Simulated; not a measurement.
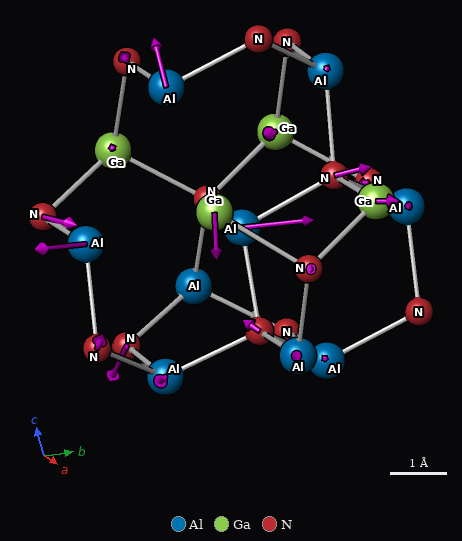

A relaxation of a defect cell of composition Al12Ga4N15 (cell charge +1). The starting structure is drawn; purple arrows show the displacements, 10 times their true length.

The picture is a ball-and-stick view of the atoms within 4.2 Å of the atom that moves most (axes of the conventional cell (2 times the calculation's cell)), seen slightly off an axis. Lengths and directions refer to the drawn axes.

Case: N vacancy (site a), charge +1, atoms relaxed at the host's cell.

Level of theory: DFT PBE, scalar-relativistic, plane waves, PAW. (plane-wave cutoff 420 eV; k-point mesh 2 × 2 × 2; occupations gaussian; smearing width 0.01 eV; mesh shifted by (0.5, 0.5, 0.5); no spin polarisation; atoms relaxed in a fixed cell; force threshold 0.025 eV/Å; at most 45 steps)

### What happened in the run?

The largest moves, 0.14 Å, are those of Al atoms. By element the largest moves are Al 0.14 Å, N 0.12 Å, Ga 0.09 Å. The lattice vectors keep their values. Some distances before and after: Al–N 1.933 → 1.880 Å, Ga–N 2.000 → 1.962 Å, Al–N 1.889 → 1.926 Å, Al–N 1.922 → 1.890 Å. Among the angles between lasting bonds that change: Al–N–Ga 105.9° → 112.5°, Al–N–Al 105.4° → 111.6°, N–Al–N 109.1° → 115.1°. The energy falls by 0.516 eV per cell of the calculation in 4 accepted moves (5 points after the start). Largest force component: 1.7 eV/Å at the start, 0.014 eV/Å at the end. 1 step only repeated the SCF at the same geometry. Cost: 26 s on 4 threads of Arm Neoverse V2, on a shared host, peak memory 0.87 GiB.

Limits of the set-up: the periodic images lie only 7.5 Å apart, so the values are limited by the cell's size; the cell is charged, on a uniform background, and energies carry no finite-size correction.
